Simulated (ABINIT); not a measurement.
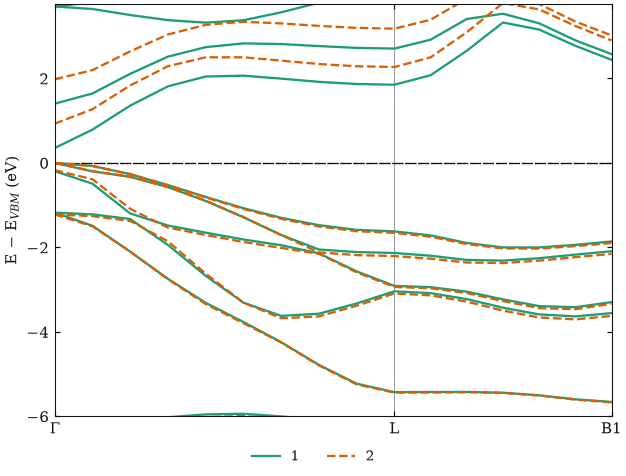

Band structures of InGaP₂, space group R3m, 4 atoms in the primitive cell (a = 4.055 Å, c = 19.903 Å (hexagonal axes)), by two methods on the same cell. Each is counted from its own valence-band top.

Which curve is which? The methods: r2SCAN, LDA.

1 is LDA; 2 is r2SCAN. LDA gives a gap of 0.35 eV along the path and r2SCAN gives a gap of 0.93 eV along the path.

Settings. LDA: JTH PAW LDA v2.0, no spin polarisation, no spin-orbit coupling, 8×8×8 k mesh, 599 eV cutoff, Fermi-Dirac smearing of 0.05 eV (ABINIT 10.8.3 (patched build)). r2SCAN: JTH PAW PBE v2.0, no spin polarisation, no spin-orbit coupling, 6×6×6 k mesh, 707 eV cutoff, Fermi-Dirac smearing of 0.05 eV (ABINIT 10.8.3 (patched build)).

In reduced coordinates of the cell that was run, L is (0.5, 0, 0) and B1 is (0.5, 0.187, −0.187). The cell is at −4 GPa in LDA and −2 GPa in r2SCAN. Spin-orbit coupling is left out, which matters for In. LDA, GGA and most meta-GGA functionals understate gaps. The cell comes from a database of computed structures, and whether it is the stable form of this composition wasn't checked. r2SCAN: the PAW data sets were made with another functional.

Wall time of the runs with 4 atoms in the input: LDA band structure, 11 min on one thread of Intel Xeon Platinum 8259CL (Skylake/Cascade Lake); r2SCAN band structure, 11 min on one thread of AMD EPYC 9R45 (Zen 5). Launch command: `abinit run.abi > log 2>&1`. Each time covers all that its run computed. The hosts were shared with other jobs.
